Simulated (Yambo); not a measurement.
System: zincblende AlN, space group F-43m, 2 atoms in the primitive cell; cubic a = 4.368 Å. Starting point: PBE, PseudoDojo 0.4.1 SR PBE standard, no spin polarisation, no spin-orbit coupling, 6×6×6 k mesh, 680 eV cutoff, fixed occupations (Yambo 5.3.0). Many-body step: HF with cutoff of exchange and Vxc 50 Ry.

In PBE the smallest gap over these k points is 3.33 eV, with direct gaps of 4.18 eV at Γ, 5.10 eV at X and 7.86 eV at L.

### What does HF give?

Over the k points that were corrected, the smallest gap goes from 3.33 eV in PBE (Γ to X) to 11.39 eV in HF (Γ to X), a change of +8.06 eV (+242 %). Counted from the valence top, the lowest empty level moves by +8.33 eV at Γ, +8.06 eV at X and +9.02 eV at L; over the 16 points that were corrected the shifts run from +8.06 to +9.53 eV: a spread of 1.47 eV on a mean of 8.79 eV, so one scissor shift doesn't describe this level. The top filled level also moves against the valence top, by −0.69 eV at X. Down to 2.5 eV under the top, the filled levels drop by about 0.30 eV more for each eV of depth, so the valence band is stretched by about 30 %.

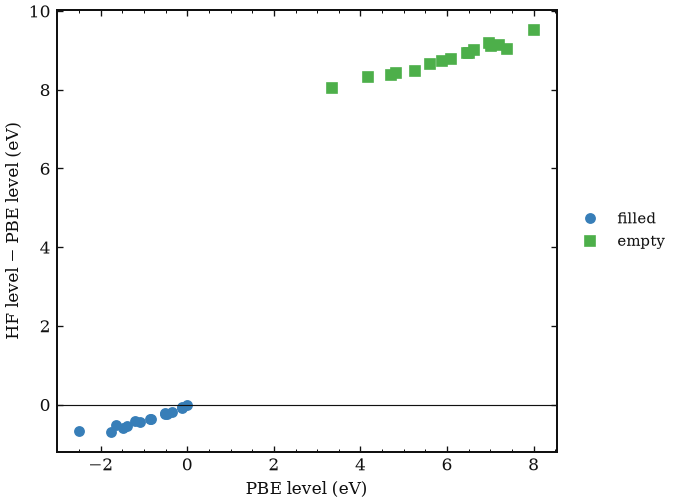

Change of each level from PBE to HF against its PBE energy, both sets counted from their own valence top.

```csv
k point,PBE direct gap (eV),HF direct gap (eV)
Γ,4.18,12.51
X,5.10,13.85
L,7.86,17.12
```

Hartree-Fock has no screening and overstates gaps by far. The k mesh is thin for exact exchange. The usual form of AlN is wurtzite.

Run time: the Yambo run behind this (2 atoms in its input) took 4.5 s (wall time) on one thread of Arm Neoverse V1. The host was shared with other jobs. The ground-state run before it isn't counted.
